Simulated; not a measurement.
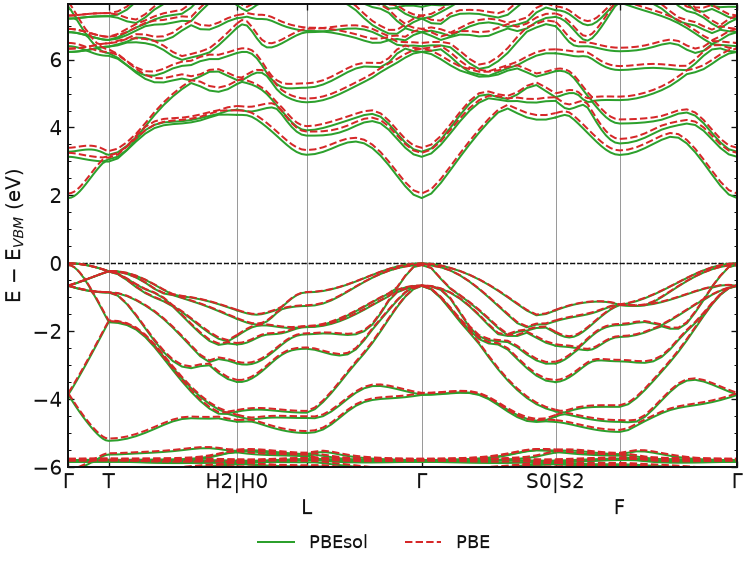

Band structures of ZnS, space group R3m, 6 atoms in the cell, by two methods on the same cell. Each is counted from its own valence-band top.

Question: How do the methods compare?

Answer: PBEsol gives a gap of 1.92 eV along the path and PBE gives a gap of 2.06 eV along the path. Over the top 3 filled bands the two differ by 0.01 eV on average.

Settings. PBEsol: DFT PBEsol, scalar-relativistic, plane waves, PAW, no spin polarisation, 12×12×12 k mesh, 420 eV cutoff. PBE: DFT PBE, scalar-relativistic, plane waves, PAW, no spin polarisation, 12×12×12 k mesh, 420 eV cutoff.

Time and hardware: of two timed runs behind this, the shorter needed 7.9 min of wall time and the longer 8.3 min, on one thread of Arm Neoverse V2. Shared hosts; development build.
